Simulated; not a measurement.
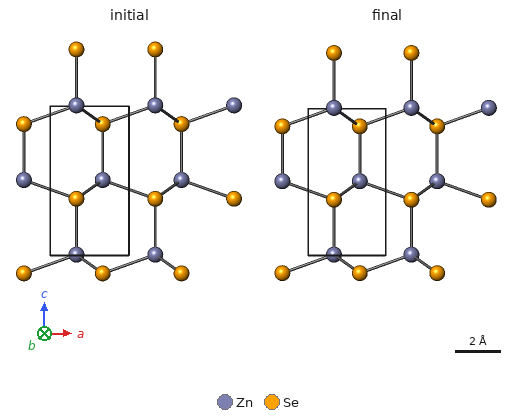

The structure of solid ZnSe (built on the measured structure type) before (left) and after (right) a relaxation, at one scale.

Style: ball-and-stick. Shown: the cell of the calculation, repeated 2 × 1 × 1 with one cell outlined, along the b axis.

Computed with DFT, PBEsol, plane waves, PAW.

Input file:
```yaml
crystal:
  lattice:
    - [4.0493305034, 0.0, 0.0]
    - [-2.0246652517, 3.5068230843, 0.0]
    - [0.0, 0.0, 6.6434010423]
  atoms:
    - { symbol: Zn, position: [0.3333333333, 0.6666666667, 0.0053009382] }
    - { symbol: Zn, position: [0.6666666667, 0.3333333333, 0.5053009382] }
    - { symbol: Se, position: [0.3333333333, 0.6666666667, 0.3796990618] }
    - { symbol: Se, position: [0.6666666667, 0.3333333333, 0.8796990618] }
kpoints:
  mp_grid: { grid: [6, 6, 4] }
hamiltonian:
  xc: pbesol
scf:
  occupations: { method: fermi_dirac, width: 0.02 }
relax:
  f_tol: 0.005
  cell: {}
```

Run as
```bash
dft run input.yaml --threads 2 --pin off --max-ram 2211MiB --backend cpu --events-out ev --progress --plain --runs-dir out
```

> Describe what moved and what it gained.

The energy falls by 12.1 meV per atom in 3 accepted moves (4 points after the start). Largest force component: 0.004 eV/Å at the start, 0.0042 eV/Å at the end. Pressure: −3.04 GPa at the start and 0.00 GPa at the end. The SCF was repeated once at an unchanged geometry on a basis and grid sized afresh for the cell, which shifted the energy by 0.4 meV per atom at most. No atom moves by more than 0.005 Å relative to the cell. Cell: a = b 4.049 → 3.977 Å (−1.8 %), c 6.643 → 6.531 Å (−1.7 %). Volume −5.2 %. Some distances before and after: Zn1–Se3 2.487 → 2.442 Å, Zn1–Se4 2.482 → 2.439 Å. The space group stays P6_3mc (No. 186). Cost: 23 s on 2 threads of Arm Neoverse N1, on a shared host, peak memory 0.4 GiB.
